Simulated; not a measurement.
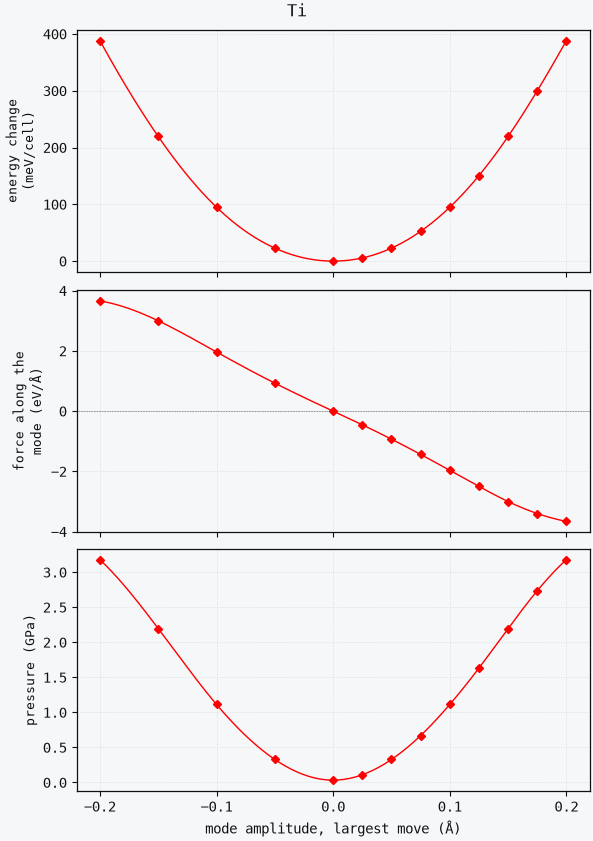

Figure. Energy change, force along the mode and pressure against mode amplitude for Ti, space group Im-3m (No. 229).

The points at mode amplitude −0.15, −0.05, 0.1 and 0.2 follow from computed ones by symmetry.

The energy rises on both sides of the starting structure, which is therefore the lowest of these points. The energy change is 388.3 meV/cell at mode amplitude −0.200 Å and 388.3 meV/cell at 0.200 Å; the lowest computed point is at mode amplitude 0.000 Å (0.0 meV/cell). The force along the mode falls from 3.66 eV/Å at mode amplitude −0.200 Å to −3.66 eV/Å at 0.200 Å, and changes sign near 0.000 Å. The pressure goes from 3.179 GPa at mode amplitude −0.200 Å to 3.179 GPa at 0.200 Å, not monotonically, with a low of 0.033 GPa at 0.000 Å. The harmonic force constant k (E = k x²/2 near the start) is 18 eV/Å².

Calculation: a normal mode of the cell frozen into a crystal at growing amplitude, by plane-wave density functional theory with PAW datasets, free energies less that of the undisturbed cell, pressure positive in compression; scalar-relativistic. Level: PBEsol, no spin polarisation.

- wave cutoff: 420 eV
- k mesh: 18×18×18
- occupations: Gaussian
- smearing width: 0.15 eV
- k shift: (0, 0, 0) (mesh steps)
- start: relaxed

The given structure:
```yaml
crystal:
  lattice:
    - [0.00000, -3.21023, 0.00000]
    - [-3.21023, 0.00000, 0.00000]
    - [0.00000, 0.00000, -3.21023]
  atoms:
    - { symbol: Ti, position: [0.50000, 0.50000, 0.50000] }
    - { symbol: Ti, position: [0.00000, 0.00000, 0.00000] }
```

Displacement pattern for amplitude 1 (x, y, z for each atom, in the order of the cell):
```json
{"atom": "Ti1", "x": "0.00", "y": "0.00", "z": "1.00"}
{"atom": "Ti2", "x": "0.00", "y": "0.00", "z": "-1.00"}
```

Cost: 9 of the runs behind this (PBEsol single point; inputs of 2 atoms) took 1.7 to 6.9 s of wall time each (median 4.6 s), on 2 threads of virtual AMD Turin (Zen 5). Launch command: `dft run input.yaml --threads 2 --pin off --max-ram 5120MiB --backend cpu --events-out ev --progress --plain --runs-dir out`. The hosts were shared, and the program was a development build.
